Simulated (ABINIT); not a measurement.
Run report: SrBi₃, positron calculation (part 2 of 2)

SrBi₃ (Pm-3m, 4 atoms in the cell); Kohn-Sham DFT of a periodic cell, LDA, JTH PAW LDA v2.0 sp, no spin polarisation (ABINIT 10.8.3); cutoff 299.33 eV, 4×4×4 k-mesh, fermi-dirac of 0.1 eV. The structure derives from a Materials Project entry.

Geometry of the input (Å; fractional positions):
```
5.0522  0.0000  0.0000
0.0000  5.0522  0.0000
0.0000  0.0000  5.0522
Bi 0.0000  0.5000  0.5000
Bi 0.5000  0.0000  0.5000
Bi 0.5000  0.5000  0.0000
Sr 0.0000  0.0000  0.0000
```

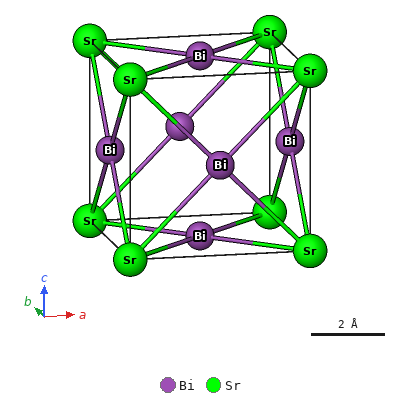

*The structure as given in the input (ball-and-stick view of the cell of the calculation, seen slightly off an axis).*

Log, continued
```
 Mean square residual over all n,k,spin=   29.096E-09; max=  29.747E-07
 reduced coordinates (array xred) for    4 atoms
       0.000000000000      0.500000000000      0.500000000000
       0.500000000000      0.000000000000      0.500000000000
       0.500000000000      0.500000000000      0.000000000000
       0.000000000000      0.000000000000      0.000000000000
 rms dE/dt=  0.0000E+00; max dE/dt=  0.0000E+00; dE/dt below (all hartree)
    1       0.000000000000      0.000000000000      0.000000000000
    2       0.000000000000      0.000000000000      0.000000000000
    3       0.000000000000      0.000000000000      0.000000000000
    4       0.000000000000      0.000000000000      0.000000000000

 cartesian coordinates (angstrom) at end:
    1      0.00000000000000     2.52610953328321     2.52610953328321
    2      2.52610953328321     0.00000000000000     2.52610953328321
    3      2.52610953328321     2.52610953328321     0.00000000000000
    4      0.00000000000000     0.00000000000000     0.00000000000000

 cartesian forces (hartree/bohr) at end:
    1     -0.00000000000000    -0.00000000000000    -0.00000000000000
    2     -0.00000000000000    -0.00000000000000    -0.00000000000000
    3     -0.00000000000000    -0.00000000000000    -0.00000000000000
    4     -0.00000000000000    -0.00000000000000    -0.00000000000000
 frms,max,avg= 0.0000000E+00 0.0000000E+00   0.000E+00  0.000E+00  0.000E+00 h/b

 cartesian forces (eV/Angstrom) at end:
    1     -0.00000000000000    -0.00000000000000    -0.00000000000000
    2     -0.00000000000000    -0.00000000000000    -0.00000000000000
    3     -0.00000000000000    -0.00000000000000    -0.00000000000000
    4     -0.00000000000000    -0.00000000000000    -0.00000000000000
 frms,max,avg= 0.0000000E+00 0.0000000E+00   0.000E+00  0.000E+00  0.000E+00 e/A
 length scales=  1.000000000000  1.000000000000  1.000000000000 bohr
              =  0.529177210544  0.529177210544  0.529177210544 angstroms
 Fermi (or HOMO) energy (hartree) =  -0.14346   Average Vxc (hartree)=  -0.36093
 Eigenvalues (hartree) for nkpt=  10  k points:
 kpt#   1, nband= 17, wtk=  0.01563, kpt=  0.0000  0.0000  0.0000 (reduced coord)
  -1.44889   -0.78992   -0.78992   -0.78992   -0.60453   -0.49400   -0.49400   -0.26234
  -0.26234   -0.26234   -0.12289   -0.12289   -0.12289   -0.09000   -0.06586   -0.06586
  -0.04131
      occupation numbers for kpt#   1
   2.00000    2.00000    2.00000    2.00000    2.00000    2.00000    2.00000    2.00000
   2.00000    2.00000    0.00738    0.00738    0.00738    0.00000    0.00000    0.00000
   0.00000
 prteigrs : prtvol=0 or 1, do not print more k-points.

--- !EnergyTerms
iteration_state     : {dtset: 1, }
comment             : Components of total free energy in Hartree
kinetic             :  1.48942500734885E+01
hartree             :  7.43948421570175E+00
xc                  : -1.94008204448826E+01
Ewald energy        : -3.97317003002603E+01
psp_core            :  9.94012516362226E+00
local_psp           : -2.41489843402015E+01
PAW spherical_terms :  2.41441417432759E+00
internal            : -4.85932314582043E+01
'-kT*entropy'       : -1.46763596613208E-03
total_energy        : -4.85946990941704E+01
total_energy_eV     : -1.32232912655869E+03
...

--- !EnergyTermsDC
iteration_state     : {dtset: 1, }
comment             : '"Double-counting" decomposition of free energy'
band_energy         : -1.32968008551881E+01
Ewald energy        : -3.97317003002603E+01
psp_core            :  9.94012516362226E+00
xc_dc               : -1.16558148785273E+01
PAW spherical_terms :  6.15096852835296E+00
internal            : -4.85932223420005E+01
'-kT*entropy'       : -1.46763596613208E-03
total_energy_dc     : -4.85946899779666E+01
total_energy_dc_eV  : -1.32232887849415E+03
...

--- !EnergyTermsWithPAWCore
iteration_state     : {dtset: 1, }
comment             : 'Components of total free energy, including PAW core contributions'
Total energy        : -6.77344010124027E+04
Total energy DC     : -6.77344010032865E+04
Total energy (eV)   : -1.84314694808866E+06
Total energy DC (eV): -1.84314694784059E+06
...

 Cartesian components of stress tensor (hartree/bohr^3)
  sigma(1 1)=  1.18747161E-04  sigma(3 2)=  0.00000000E+00
  sigma(2 2)=  1.18747161E-04  sigma(3 1)=  0.00000000E+00
  sigma(3 3)=  1.18747161E-04  sigma(2 1)=  0.00000000E+00

-Cartesian components of stress tensor (GPa)         [Pressure= -3.4937E+00 GPa]
- sigma(1 1)=  3.49366211E+00  sigma(3 2)=  0.00000000E+00
- sigma(2 2)=  3.49366211E+00  sigma(3 1)=  0.00000000E+00
- sigma(3 3)=  3.49366211E+00  sigma(2 1)=  0.00000000E+00

================================================================================
== DATASET  2 ==================================================================

--- !DatasetInfo
iteration_state: {dtset: 2, }
dimensions: {natom: 4, nkpt: 1, mband: 1, nsppol: 1, nspinor: 1, nspden: 1, mpw: 752, }
cutoff_energies: {ecut:  11.0, pawecutdg:  22.0, }
electrons: {nelect:   1.00000000E+00, charge:   0.00000000E+00, occopt:   2.00000000E+00, tsmear:   1.00000000E-02, }
meta: {optdriver: 0, ionmov: 0, optcell: 0, iscf: 17, paral_kgb: 0, }
...

 mkfilename : getden/=0, take file _DEN from output of DATASET   1.

 Exchange-correlation functional for the present dataset will be:
  LDA: Perdew-Wang 92 LSD fit to Ceperley-Alder data - ixc=7
  J.P.Perdew and Y.Wang, PRB 45, 13244 (1992)

 Real(R)+Recip(G) space primitive vectors, cartesian coordinates (Bohr,Bohr^-1):
 R(1)=  9.5473104  0.0000000  0.0000000  G(1)=  0.1047415  0.0000000  0.0000000
 R(2)=  0.0000000  9.5473104  0.0000000  G(2)=  0.0000000  0.1047415  0.0000000
 R(3)=  0.0000000  0.0000000  9.5473104  G(3)=  0.0000000  0.0000000  0.1047415
 Unit cell volume ucvol=  8.7024818E+02 bohr^3
 Angles (23,13,12)=  9.00000000E+01  9.00000000E+01  9.00000000E+01 degrees

 Coarse grid specifications (used for wave-functions):

 getcut: wavevector=  0.0000  0.0000  0.0000  ngfft=  30  30  30
         ecut(hartree)=     11.000   => boxcut(ratio)=   2.10464

 Fine grid specifications (used for densities):

 getcut: wavevector=  0.0000  0.0000  0.0000  ngfft=  45  45  45
         ecut(hartree)=     22.000   => boxcut(ratio)=   2.18271

--- Pseudopotential description ------------------------------------------------
- pspini: atom type   1  psp file is ./Bi.LDA_PW-JTH_sp.xml
 Pseudopotential format is: paw10
 basis_size (lnmax)=  4 (lmn_size=  8), orbitals=   0   0   1   1
 Spheres core radius: rc_sph= 2.90574018
 Shapefunction is SIN type: shapef(r)=[sin(pi*r/rshp)/(pi*r/rshp)]**2
 Radius for shape functions =  2.20555141
 Compensation charge density is not taken into account in XC energy/potential

- pspini: atom type   2  psp file is ./Sr.LDA_PW-JTH.xml
 Pseudopotential format is: paw10
 basis_size (lnmax)=  6 (lmn_size= 18), orbitals=   0   0   1   1   2   2
 Spheres core radius: rc_sph= 2.20669967
 Shapefunction is SIN type: shapef(r)=[sin(pi*r/rshp)/(pi*r/rshp)]**2
 Radius for shape functions =  1.70850426
 Compensation charge density is not taken into account in XC energy/potential

--------------------------------------------------------------------------------

================================================================================

--- !BeginCycle
iteration_state: {dtset: 2, }
solver: {iscf: 17, nstep: 80, nline: 10, wfoptalg: 10, }
tolerances: {toldfe: 1.00E-07, }
...

     iter   Etot(hartree)      deltaE(h)  residm     nres2
 ETOT  1  -48.651262527068    -4.865E+01 1.562E-02 4.812E-02
 ETOT  2  -48.671320125682    -2.006E-02 1.517E-06 1.686E-02
 ETOT  3  -48.671320540215    -4.145E-07 6.469E-11 6.511E-03
 ETOT  4  -48.671320540261    -4.582E-11 3.351E-15 4.076E-04
 ETOT  5  -48.671320540233     2.802E-11 1.832E-19 8.582E-05

 At SCF step    5, etot is converged :
  for the second time, diff in etot=  2.802E-11 < toldfe=  1.000E-07

--- !ResultsGS
iteration_state: {dtset: 2, }
comment   : Summary of ground state results
lattice_vectors:
- [  9.5473104,   0.0000000,   0.0000000, ]
- [  0.0000000,   9.5473104,   0.0000000, ]
- [  0.0000000,   0.0000000,   9.5473104, ]
lattice_lengths: [   9.54731,    9.54731,    9.54731, ]
lattice_angles: [ 90.000,  90.000,  90.000, ] # degrees, (23, 13, 12)
lattice_volume:   8.7024818E+02
convergence: {deltae:  2.802E-11, res2:  8.582E-05, residm:  1.832E-19, diffor:  0.000E+00, }
etotal    :  -4.86713205E+01
entropy   :   0.00000000E+00
fermie    :  -7.66305623E-02
cartesian_stress_tensor: null
pressure_GPa: null
xred      :
- [  0.0000E+00,   5.0000E-01,   5.0000E-01, Bi]
- [  5.0000E-01,   0.0000E+00,   5.0000E-01, Bi]
- [  5.0000E-01,   5.0000E-01,   0.0000E+00, Bi]
- [  0.0000E+00,   0.0000E+00,   0.0000E+00, Sr]
cartesian_forces: null
force_length_stats: {min: null, max: null, mean: null, }
...

 Integrated electronic density in atomic spheres:
 ------------------------------------------------
 Atom  Sphere_radius  Integrated_density
    1        2.90574          0.06461629
    2        2.90574          0.06461629
    3        2.90574          0.06461629
    4        2.20670          0.01323300

--------------------------------------------------------------------------------
 Results for electron-positron annihilation:

 # Zero-positron density limit of Arponen and Pajanne fitted by Sterne & Kaiser
   Ref.: P.A. Sterne and J.H. Kaiser, Phys. Rev. B 43, 13892 (1991)
 # Enhancement factor of Sterne & Kaiser
   Ref.: P.A. Sterne and J.H. Kaiser, Phys. Rev. B 43, 13892 (1991)

 Positron lifetime                         (ps)   =  2.07773247E+02
 Positron lifetime with IPM for core elec. (ps)   =  2.14569888E+02
 Annihilation rate                         (ns-1) =  4.81293917E+00
 Annihilation rate with IPM for core elec. (ns-1) =  4.66048620E+00

 Annihilation rate core/valence decomposition:
   Core    contribution to ann.rate          (ns-1) =  6.07619992E-01
   Valence contribution to ann.rate          (ns-1) =  4.20531917E+00
   Core    contribution to ann.rate with IPM (ns-1) =  3.27166807E-01
   Valence contribution to ann.rate with IPM (ns-1) =  4.33331939E+00

 Annihilation rate PAW decomposition:
   Plane-wave contribution to ann.rate          (ns-1) =  4.89384636E+00
   Plane-wave valence contribution to ann.rate  (ns-1) =  4.32738469E+00
   On-site core contribution to ann.rate        (ns-1) =  4.11583169E-02
   On-site valence contribution to ann.rate     (ns-1) = -1.22065516E-01
   Plane-wave contribution to ann.rate with IPM (ns-1) =  4.68944087E+00
   Plane-wave core contrb. to ann.rate with IPM (ns-1) =  2.06738211E-01

      (*) IPM=Independent particle Model

================================================================================

 ----iterations are completed or convergence reached----

 Mean square residual over all n,k,spin=   18.317E-20; max=  18.317E-20
 reduced coordinates (array xred) for    4 atoms
       0.000000000000      0.500000000000      0.500000000000
       0.500000000000      0.000000000000      0.500000000000
       0.500000000000      0.500000000000      0.000000000000
       0.000000000000      0.000000000000      0.000000000000
 rms dE/dt=  0.0000E+00; max dE/dt=  0.0000E+00; dE/dt below (all hartree)
    1       0.000000000000      0.000000000000      0.000000000000
    2       0.000000000000      0.000000000000      0.000000000000
    3       0.000000000000      0.000000000000      0.000000000000
    4       0.000000000000      0.000000000000      0.000000000000

 cartesian coordinates (angstrom) at end:
    1      0.00000000000000     2.52610953328321     2.52610953328321
    2      2.52610953328321     0.00000000000000     2.52610953328321
    3      2.52610953328321     2.52610953328321     0.00000000000000
    4      0.00000000000000     0.00000000000000     0.00000000000000
 length scales=  1.000000000000  1.000000000000  1.000000000000 bohr
              =  0.529177210544  0.529177210544  0.529177210544 angstroms
 Fermi (or HOMO) energy (hartree) =  -0.07663   Average Vxc (hartree)=  -0.32263
 Eigenvalues (hartree) for nkpt=   1  k points:
 kpt#   1, nband=  1, wtk=  1.00000, kpt=  0.0000  0.0000  0.0000 (reduced coord)
  -0.07663

--- !EnergyTerms
iteration_state     : {dtset: 2, }
comment             : Components of total free energy in Hartree
kinetic             :  1.21304194356512E-01
local_psp           : -2.10109022407445E-02
PAW spherical_terms :  1.18257934558460E-02
positronic          :  1.12119085571613E-01
electronic          : -4.85946899779666E+01
electron_positron_interaction: -1.84244336582544E-01
total_energy        : -4.86668152289775E+01
total_energy_eV     : -1.32429150655750E+03
...

--- !EnergyTermsDC
iteration_state     : {dtset: 2, }
comment             : '"Double-counting" decomposition of free energy'
band_energy         : -7.66305622667219E-02
PAW spherical_terms :  0.00000000000000E+00
electron_positron_dc:  1.84244336582664E-01
positronic          :  1.07613774315943E-01
electronic          : -4.85946899779666E+01
electron_positron_interaction: -1.84244336582544E-01
total_energy_dc     : -4.86713205402332E+01
total_energy_dc_eV  : -1.32441410232223E+03
...

== END DATASET(S) ==============================================================
================================================================================

 -outvars: echo values of variables after computation  --------
            acell      1.0000000000E+00  1.0000000000E+00  1.0000000000E+00 Bohr
           etotal1    -4.8594689978E+01
           etotal2    -4.8671320540E+01
            fcart1    -0.0000000000E+00 -0.0000000000E+00 -0.0000000000E+00
                      -0.0000000000E+00 -0.0000000000E+00 -0.0000000000E+00
                      -0.0000000000E+00 -0.0000000000E+00 -0.0000000000E+00
                      -0.0000000000E+00 -0.0000000000E+00 -0.0000000000E+00
            fcart2     9.9999999999E+99  9.9999999999E+99  9.9999999999E+99
                       9.9999999999E+99  9.9999999999E+99  9.9999999999E+99
                       9.9999999999E+99  9.9999999999E+99  9.9999999999E+99
                       9.9999999999E+99  9.9999999999E+99  9.9999999999E+99
            rprim      9.5473103639E+00  0.0000000000E+00  0.0000000000E+00
                       0.0000000000E+00  9.5473103639E+00  0.0000000000E+00
                       0.0000000000E+00  0.0000000000E+00  9.5473103639E+00
           strten1     1.1874716142E-04  1.1874716142E-04  1.1874716142E-04
                       0.0000000000E+00  0.0000000000E+00  0.0000000000E+00
           strten2     9.9999999999E+99  9.9999999999E+99  9.9999999999E+99
                       9.9999999999E+99  9.9999999999E+99  9.9999999999E+99
           xangst      0.0000000000E+00  2.5261095333E+00  2.5261095333E+00
                       2.5261095333E+00  0.0000000000E+00  2.5261095333E+00
                       2.5261095333E+00  2.5261095333E+00  0.0000000000E+00
                       0.0000000000E+00  0.0000000000E+00  0.0000000000E+00
             xred      0.0000000000E+00  5.0000000000E-01  5.0000000000E-01
                       5.0000000000E-01  0.0000000000E+00  5.0000000000E-01
                       5.0000000000E-01  5.0000000000E-01  0.0000000000E+00
                       0.0000000000E+00  0.0000000000E+00  0.0000000000E+00
 Calculation completed.
```

Cost: the ABINIT run behind this (4 atoms in its input) took 6.9 s of wall time on one thread of Arm Neoverse V2. Launch command: `abinit run.abi > log 2>&1`. The host was shared, so the time is rough.
